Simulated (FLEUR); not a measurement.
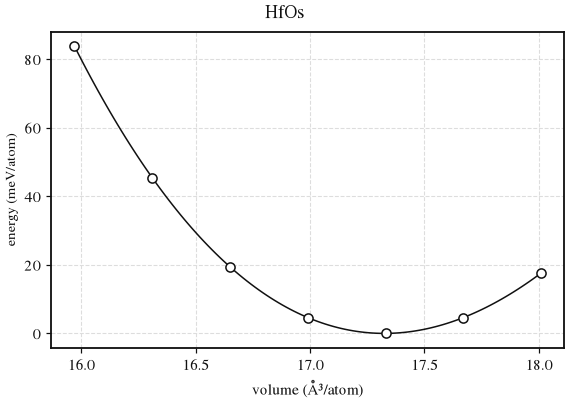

The plot gives the computed energy against volume for HfOs, space group Pm-3m (No. 221).

Starting cell:
```
Os Hf
1.0
     3.23900    0.00000    0.00000
     0.00000    3.23900    0.00000
     0.00000    0.00000    3.23900
Os Hf
1 1
Direct
  0.50000 0.50000 0.50000
  0.00000 0.00000 0.00000
```

Calculation (FLEUR MaX-R8.1 (later development tree)): all-electron LAPW DFT, no spin polarisation; energies at scaled volumes of the given cell, shape and fractions fixed, counted from the fit's minimum, third-order Birch-Murnaghan fit. Level: PBE.

k mesh 8×8×8; occupations Fermi–Dirac; smearing width 0.05 eV; potentials all electron; program settings basis FLAPW, kmax 4.12 1/bohr.

This calculation gives: equilibrium volume 17.32 Å³/atom and bulk modulus 222 GPa.

Now Os is replaced by Tc on all its sites, which gives HfTc in the same structure. Predict the effect.

The equilibrium volume rises from 17.32 to 17.43 Å³/atom (+0.6 %) and the bulk modulus falls from 222 to 182 GPa (−18 %).

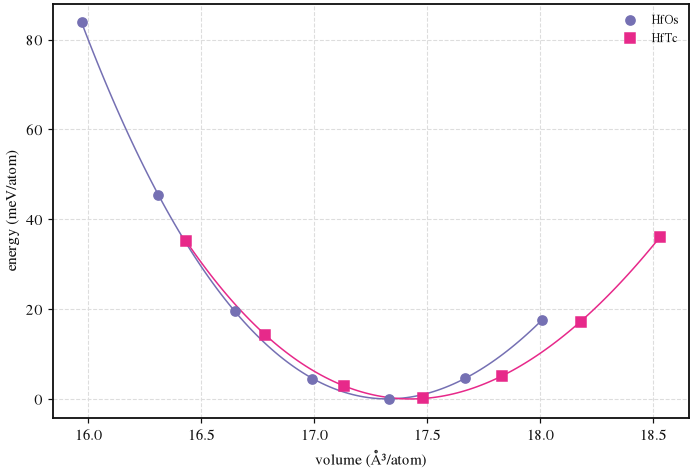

The two results together.

V0 and the bulk modulus come from third-order Birch–Murnaghan fits.
